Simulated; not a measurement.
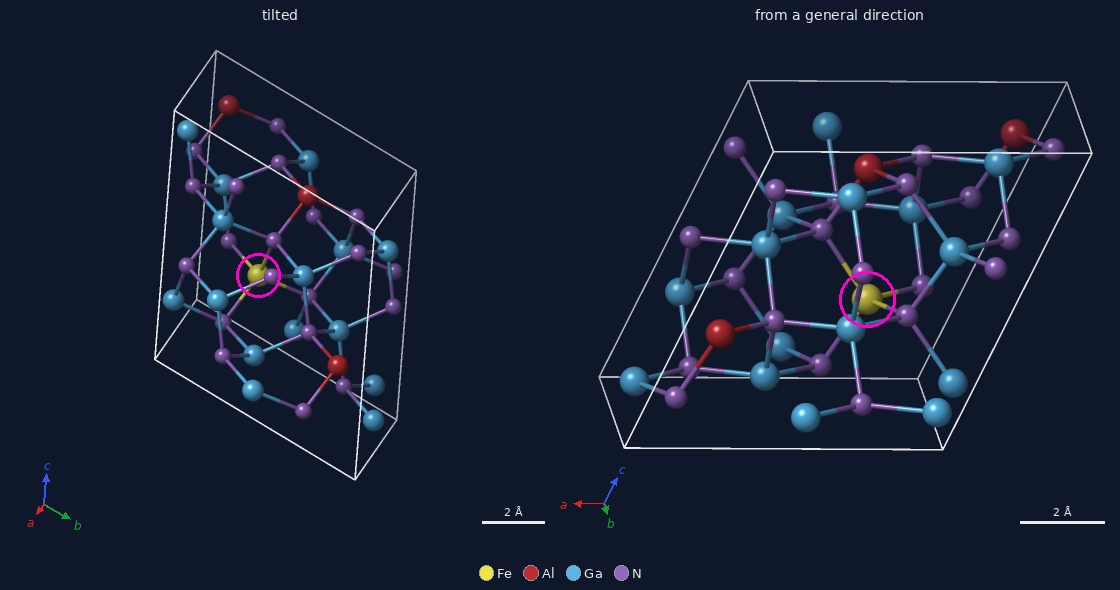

The figure gives a ball-and-stick picture of the atoms, viewed slightly off an axis and from a general direction. The frame is the supercell; atoms at its boundary are shown with their periodic copies. The host is AlGa3N4, in a cell of 32 sites, and the cell is neutral. A ring marks the defect's site.

Question: What kind of defect was put in?

Answer: Iron on an aluminium site (a substitutional impurity). It is bonded to four N in a tetrahedral arrangement at about 2.0 Å.

All computed values are from DFT PBE, scalar-relativistic, plane waves, PAW. Settings: a 420 eV plane-wave basis, a 2×2×2 mesh of k-points, Gaussian smearing of 0.01 eV, collinear spins.

Question: Is a magnetic moment found?

Answer: Yes, a net moment of 5.0 μB per cell in this solution.

The atoms were relaxed in the host's cell with the program, DFT PBE, scalar-relativistic, plane waves, PAW.

Timing: the PBE relaxation behind this (32 atoms in its input) took 59 s (wall time) on 4 threads of virtual AMD Turin (Zen 5), with a peak memory of 1.6 GiB. The machine was shared with other jobs. The program was a development build.
